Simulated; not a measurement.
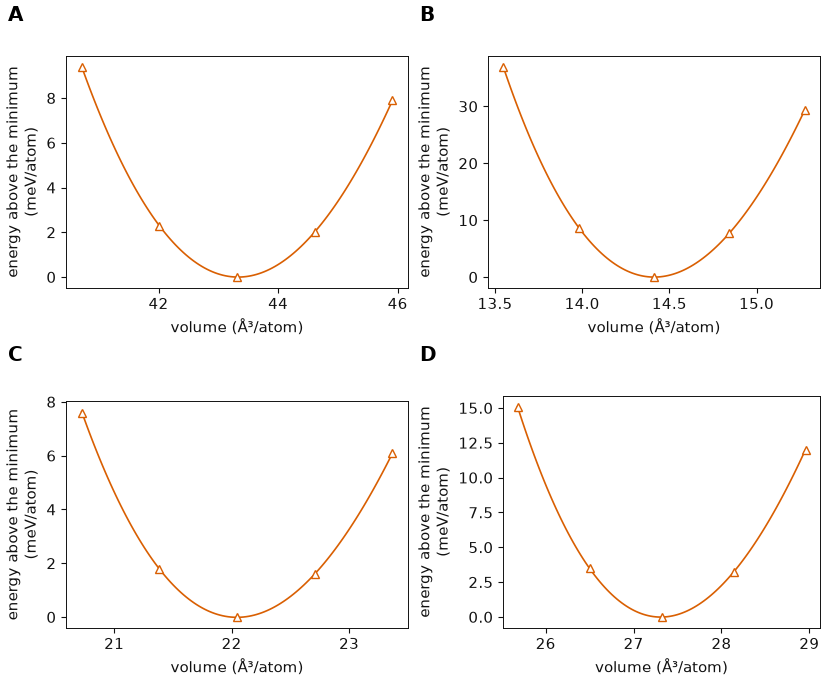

Each panel shows the energy above the minimum against volume for one of these solids: AlPt, Pm-3m (No. 221); Ca, I4/mmm (No. 139); CuI, F-43m (No. 216); NaCl, Fm-3m (No. 225).

How it was computed, with an electronic-structure code: third-order Birch-Murnaghan fit to density functional energies at scaled volumes of the given relaxed cell, shape and atoms relaxed at each volume (as far as symmetry leaves them free); energies count from the fitted minimum; plane waves with PAW datasets, Γ-centred k mesh. Level: r2SCAN, no spin polarisation.

Q: Which panel belongs to which solid?

A: A is Ca (energy above the minimum from 0.0 meV/atom to 9.4 meV/atom, V0 43.33 Å³/atom, B0 17.7 GPa); B is AlPt (energy above the minimum from 0.0 meV/atom to 37.0 meV/atom, V0 14.41 Å³/atom, B0 203 GPa); C is NaCl (energy above the minimum from 0.0 meV/atom to 7.6 meV/atom, V0 22.05 Å³/atom, B0 27.5 GPa); D is CuI (energy above the minimum from 0.0 meV/atom to 15.1 meV/atom, V0 27.31 Å³/atom, B0 43.8 GPa).

Timing: 20 of the runs behind this needed 2.3 to 49 s of wall time each (median 10 s), on one thread of Arm Neoverse V1 or Arm Neoverse V2. The hosts were shared with other jobs. The program was a development build.
